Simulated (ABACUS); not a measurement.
**A series of single points on SnSe**

System: SnSe (Fm-3m, 2 atoms in the cell).
Method: Kohn-Sham DFT of a periodic cell, PBEsol, PseudoDojo NC SR 0.4.1 PBEsol standard, no spin polarisation (ABACUS 3.10.1).

The 7 runs differ only in the geometry, by an even scaling of the cell at fixed fractional positions. The structure derives from an entry of the Crystallography Open Database.

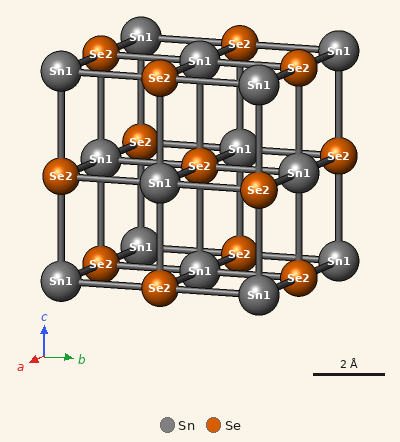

Figure 1. The structure of run 4 (ball-and-stick view of the cell 4 times as large as that of the calculation, set on its symmetry axes, seen slightly off an axis; atoms are numbered from 1 in the order of the input). An atom can appear more than once, as a periodic image.

### Input file of run 4
```
INPUT_PARAMETERS
suffix              SnSe
calculation         scf
basis_type          pw
pseudo_dir          ./
symmetry            1
dft_functional      pbesol
ecutwfc             87
pseudo_rcut         7
nspin               1
nbands              19
ks_solver           dav
smearing_method     fd
smearing_sigma      0.00367493
scf_thr             1e-08
scf_nmax            100
mixing_type         broyden
mixing_beta         0.7
cal_force           1
cal_stress          1
kpar                4
```

### File STRU of run 4
```
ATOMIC_SPECIES
Sn 118.7100 Sn.upf
Se 78.9710 Se.upf

LATTICE_CONSTANT
1.8897261246

LATTICE_VECTORS
0.0000000000 3.0100000000 3.0100000000
3.0100000000 0.0000000000 3.0100000000
3.0100000000 3.0100000000 0.0000000000

ATOMIC_POSITIONS
Direct

Sn
0.0
1
0.0000000000 0.0000000000 0.0000000000 1 1 1

Se
0.0
1
0.5000000000 0.5000000000 0.5000000000 1 1 1
```

### File KPT of run 4
```
K_POINTS
0
Gamma
8 8 8 0 0 0
```

Command:
```bash
OMP_NUM_THREADS=1 mpirun -np 4 abacus > log
```

Run 3 differs from it as follows:
```diff
-0.0000000000 3.0100000000 3.0100000000
-3.0100000000 0.0000000000 3.0100000000
-3.0100000000 3.0100000000 0.0000000000
+0.0000000000 2.9897980490 2.9897980490
+2.9897980490 0.0000000000 2.9897980490
+2.9897980490 2.9897980490 0.0000000000
```

### Results, with one run withheld

```csv
run,volume per atom (Å³),"free energy per atom, from the lowest run given (meV)",pressure (GPa),gap on the mesh (eV)
1,25.635,2.90,1.48,0.77
2,26.180,0.00,0.22,0.75
3,26.725,?,?,?
4,27.271,5.97,−1.93,0.64
5,27.816,14.04,−2.84,0.56
6,28.362,25.02,−3.65,0.48
7,28.907,38.61,−4.38,0.40
```

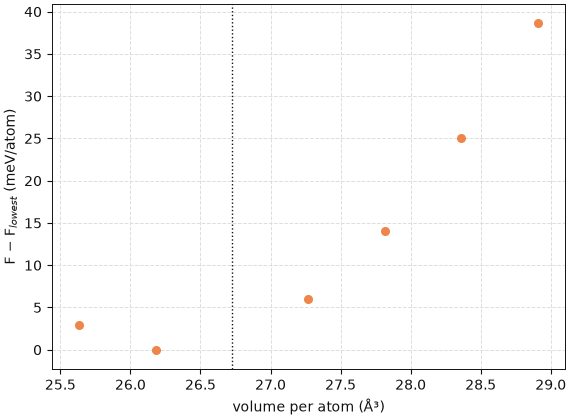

Figure 2. Free energy per atom of the runs given; the dotted line marks run 3.

Estimate the energy of run 3 from the others.

A cubic polynomial in V^(−2/3) (the Birch–Murnaghan form), fitted to the 6 runs given, misses them by at most 0.01 meV per atom. With x = V^(−2/3) − 0.11024 Å⁻², it reads F = 6.5787 − 4629.2 x + 8.0096e+05 x² + 1.3248e+06 x³ (meV per atom). At run 3 it gives 1.16 meV per atom, and the run itself gives 1.17. The slope of the fit gives a pressure −dF/dV of −0.90 GPa there, and the run prints −0.92 GPa. The fit has its minimum at 26.288 Å³ per atom, where V d²F/dV² gives 56.3 GPa: the bulk modulus at this level, since symmetry fixes the shape and the positions. The gap on the mesh goes, without turning, from 0.77 eV in run 1 to 0.40 eV in run 7; run 3 has 0.72 eV. These are gaps of this functional on this mesh, which can miss the band edges; they aren't the measured gap.

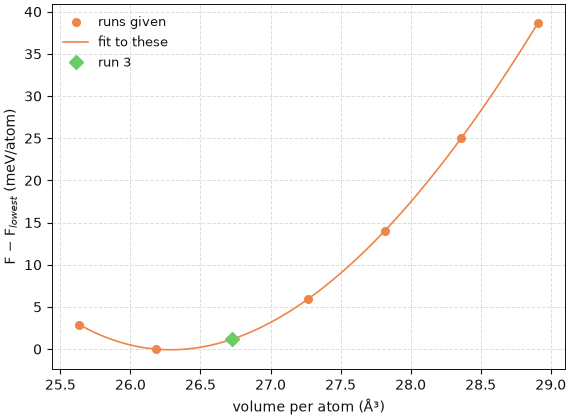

Figure 3. The fit and the withheld run.

### Some lines of the output (run 3)
```
[...]
                          Volume (Bohr^3) = 360.705
                             Volume (A^3) = 53.4509
 E_Fermi        0.7207750265         9.8066473371
 E_Fermi        0.7288968911         9.9171509735
 E_Fermi        0.7240079149         9.8506330404
 E_Fermi        0.7245729976         9.8583213840
 E_Fermi        0.7246816634         9.8597998580
 E_Fermi        0.7247310830         9.8604722465
 E_KS(sigma->0) -399.5442640764      -5436.0785946558
 E_Fermi        0.7247287465         9.8604404568
 final etot is -5436.0786121 eV
 EFERMI = 9.8604404568 eV
 TOTAL-PRESSURE: -9.176886 KBAR
 !FINAL_ETOT_IS -5436.0786121173205174 eV
```

Cost: 7 timed runs behind this (PBEsol equation of state; inputs of 2 atoms) took 16 to 21 s of wall time each (median 17 s), on 4 MPI ranks of Intel Xeon Platinum 8259CL (Skylake/Cascade Lake). The hosts were shared with other jobs, which can slow a run.
